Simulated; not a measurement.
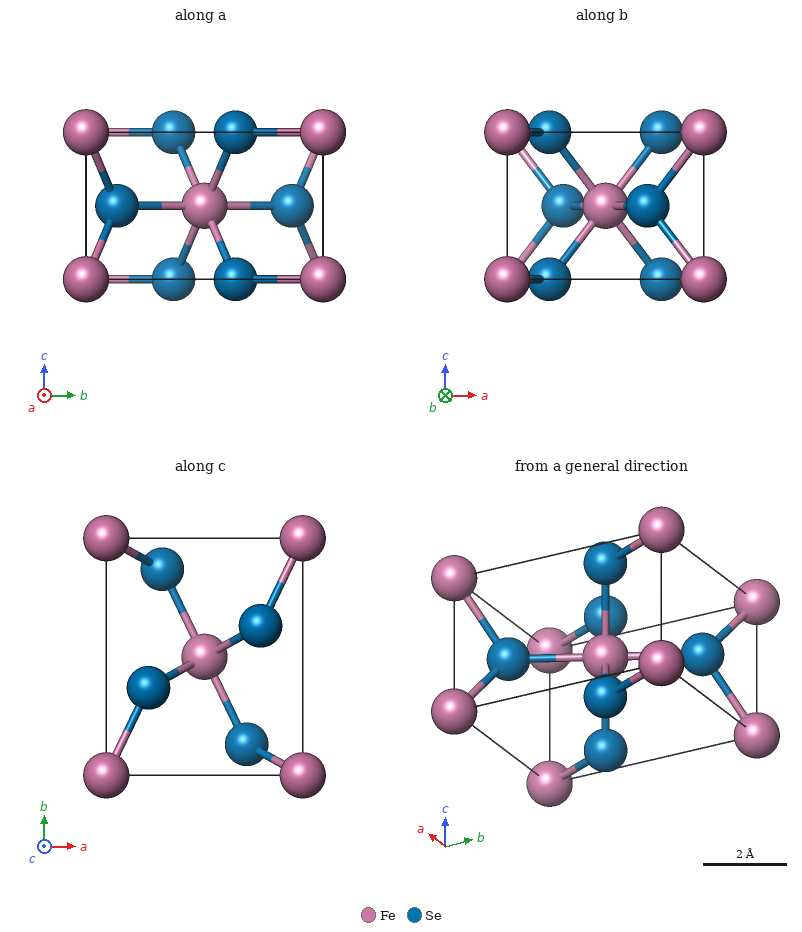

A ball-and-stick rendering, viewed along the a axis, along the b axis, along the c axis and from a general direction. One conventional unit cell is framed, with atoms on its boundary repeated.

**What composition does the cell have?**

FeSe2. The cell holds 2 Fe, 4 Se, counting shared atoms by their share.

**What does the coordination shell of Fe look like?**

Six Se in a distorted octahedral arrangement at about 2.4 Å.

**Describe the connectivity.**

The bonds build a three-dimensional framework.

It goes back to a measured structure from the Crystallography Open Database. Earlier steps of the study may have refined or changed the cell and positions. A calculation with the program used it as input.

At this level of theory the cell isn't at rest (stretched, at -5 GPa), so its distances can differ from those at equilibrium, the more so the softer the solid.

Time and hardware: the run behind this (6 atoms in its input) took 16 s on 2 threads (processor not recorded). The program was a development build.
